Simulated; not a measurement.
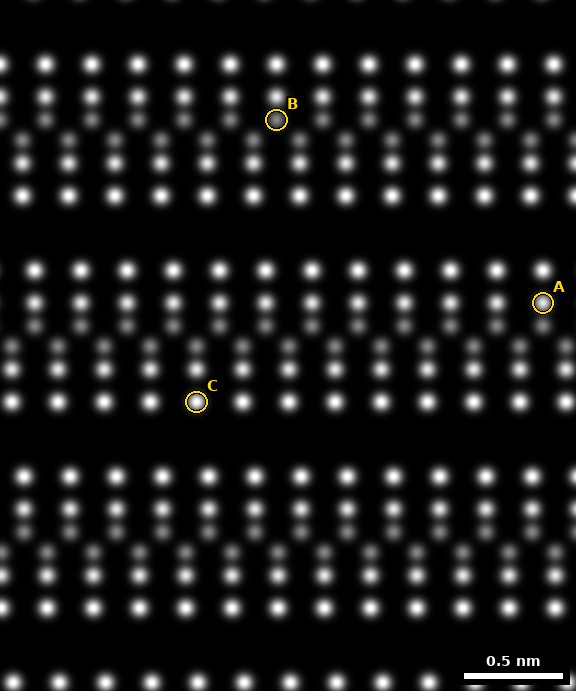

Dark-field STEM-like image of HfTe$_{3}$ (P2_1/m, No. 11) along [120]. The image is simulated as a sum over atoms of Z^1.7, blurred by a 0.71 Å probe (no channelling). Model: the geometry relaxed with DFT PBE, scalar-relativistic, plane waves, PAW.

```cif
data_structure
_symmetry_space_group_name_H-M 'P2_1/m'
_symmetry_Int_Tables_number 11
_cell_length_a 5.9536
_cell_length_b 3.9145
_cell_length_c 10.5941
_cell_angle_alpha 90.000
_cell_angle_beta 93.754
_cell_angle_gamma 90.000
_cell_volume 246.37
loop_
_atom_site_label
_atom_site_type_symbol
_atom_site_symmetry_multiplicity
_atom_site_Wyckoff_symbol
_atom_site_fract_x
_atom_site_fract_y
_atom_site_fract_z
_atom_site_occupancy
Hf1 Hf 2 e 0.26899 0.75000 0.16101 1
Te1 Te 2 e 0.46966 0.75000 0.68131 1
Te2 Te 2 e 0.75604 0.75000 0.04948 1
Te3 Te 2 e 0.95485 0.75000 0.68059 1
```

Question: What lies under each ring?

Answer: A: Hf (1 Hf per 9.84 Å along the beam; about 90 % of the brightest peak). B: Te (1 Te per 9.84 Å along the beam; about 50 % of the brightest peak). C: Te (2 Te per 9.84 Å along the beam; the brightest kind). Brightness is counted from the darkest point of the image.

The PBE cell relaxation behind this (8 atoms in its input) took 69 s of wall time on 4 threads (processor not recorded). Command: `dft run input.yaml --threads 4 --pin off --max-ram 8192MiB --backend cpu --events-out ev --progress --plain --runs-dir out`. The program was a development build.
